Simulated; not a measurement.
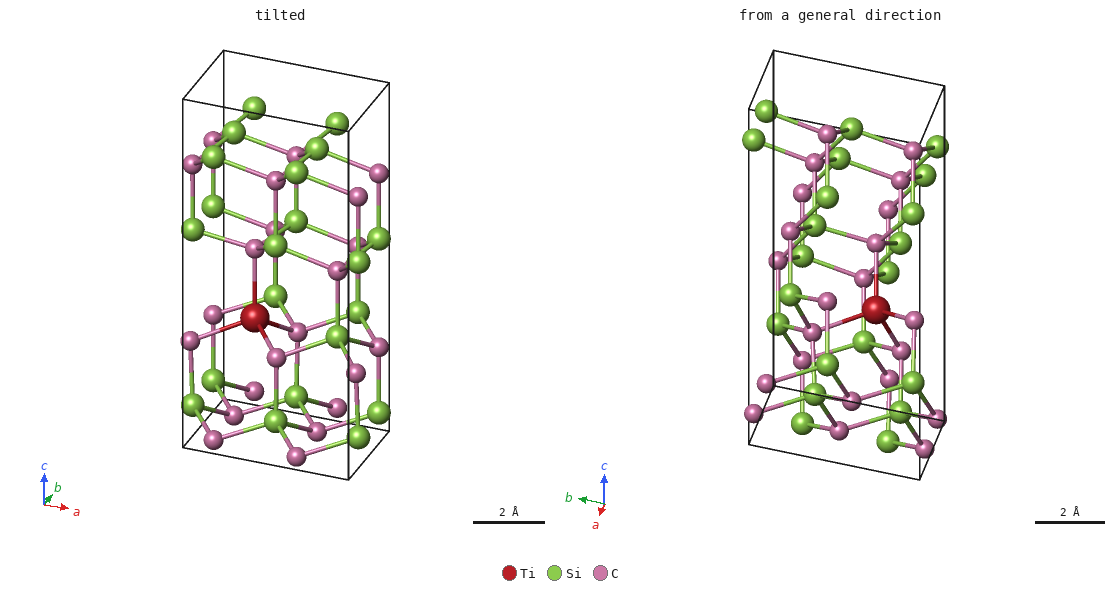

We look at a ball-and-stick model of the crystal slightly off an axis and from a general direction. Thin lines show the supercell, with boundary atoms drawn in all their periodic places. The host is SiC, in a cell of 32 sites, and the cell carries a charge of -1.

> Identify the point defect.

Titanium on a silicon site (a substitutional impurity). It is bonded to four C in a tetrahedral arrangement at about 2.0 Å.

Method used: unnamed code, DFT PBE, scalar-relativistic, plane waves, PAW. It ran with a basis cut at 420 eV, a 2×2×2 mesh of k-points, Gaussian smearing of 0.01 eV, collinear spins.

> Is the defect spin-polarised?

Yes, a net moment of 0.2 μB per cell in this solution, though bands are partly filled on the k-mesh, so it needn't be a moment of the defect.

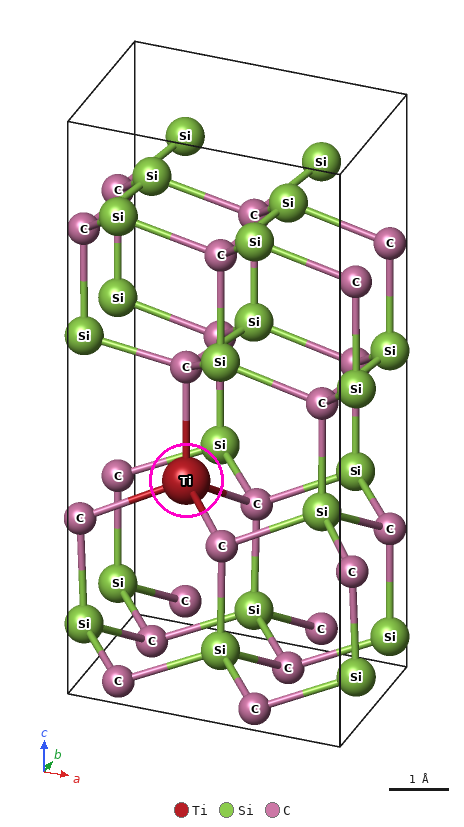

The same cell with a ring at the defect's site.

The atoms were relaxed in the host's cell with the program, DFT PBE, scalar-relativistic, plane waves, PAW.

Time and hardware: the PBE relaxation behind this (32 atoms in its input) needed 12 s on 4 threads of AMD EPYC 9R45 (Zen 5), with a peak memory of 1.5 GiB. The machine was shared, so the time is rough. The program was a development build.
